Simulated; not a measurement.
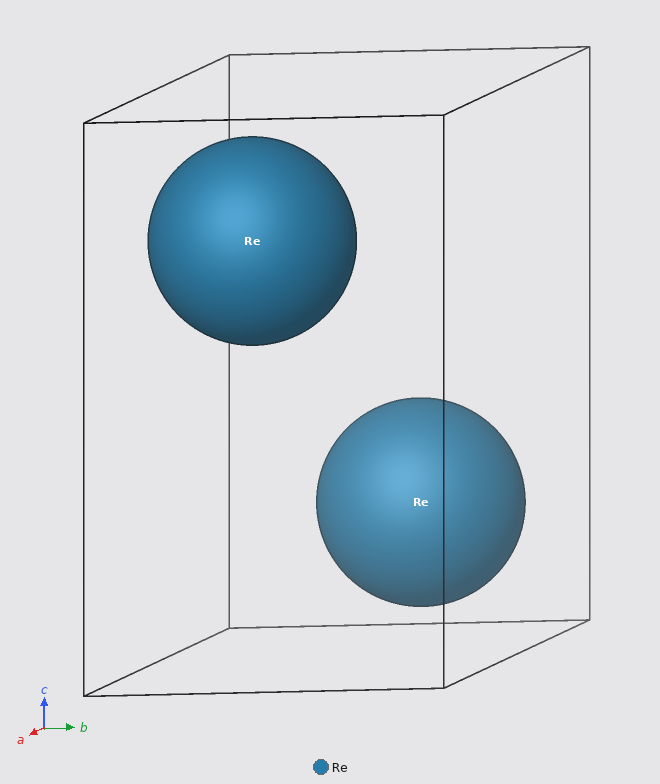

Spheres-only representation of a periodic structure, projected slightly off an axis. The wireframe shows the conventional unit cell.

Re, hexagonal close-packed (Mg type), space group P6_3/mmc (No. 194), a = 2.775 Å, b = 2.775 Å, c = 4.484 Å, α = 90.00°, β = 90.00°, γ = 120.00°. Provenance: a structure as deposited in the Crystallography Open Database. Earlier steps of the study, as a rule a relaxation of our own, may have changed the cell and positions, so they can lie some per cent off the listed ones. A calculation with the program used it as input.

This one geometry was computed with an electronic-structure code (DFT, plane waves, PAW) at four levels of theory: PBE, PBEsol, PBE with spin-orbit coupling and r2SCAN.

Which level gives the highest pressure at this volume, and what does that say about its equilibrium volume?

Highest: PBE with spin-orbit coupling (0.5 GPa), which points to the largest equilibrium volume. Lowest, with the smallest volume: PBEsol (-9.9 GPa). Levels within 0.5 GPa of each other can't be told apart.

How does the band gap change with the level of theory?

All levels give a metal.

Collect the results in a table.

| level | cutoff (eV) | k-mesh of the run's cell | gap (eV) | pressure (GPa) |
| --- | --- | --- | --- | --- |
| PBE | 420 | 18×18×10 | metal | 0.0 |
| PBEsol | 420 | 18×18×10 | metal | -9.9 |
| PBE with spin-orbit coupling | 420 | 18×18×10 | metal | 0.5 |
| r2SCAN | 500 | 18×18×10 | metal | -6.4 |

Gaps are taken on the k-mesh or band path of each run.

Wall-clock times with 2 atoms in the input: PBEsol single point, 32 s; PBE single point, 34 s; r2SCAN single point, 56 s; PBE single point with spin-orbit coupling, 67 s. They ran on one thread of Arm Neoverse V1 or Arm Neoverse V2. Launch command: `dft run input.yaml --threads 1 --pin off --max-ram 2560MiB --backend cpu --events-out ev --progress --plain --runs-dir out`. Each time covers all that its run computed. The hosts were shared, so the times are rough. The program was a development build.
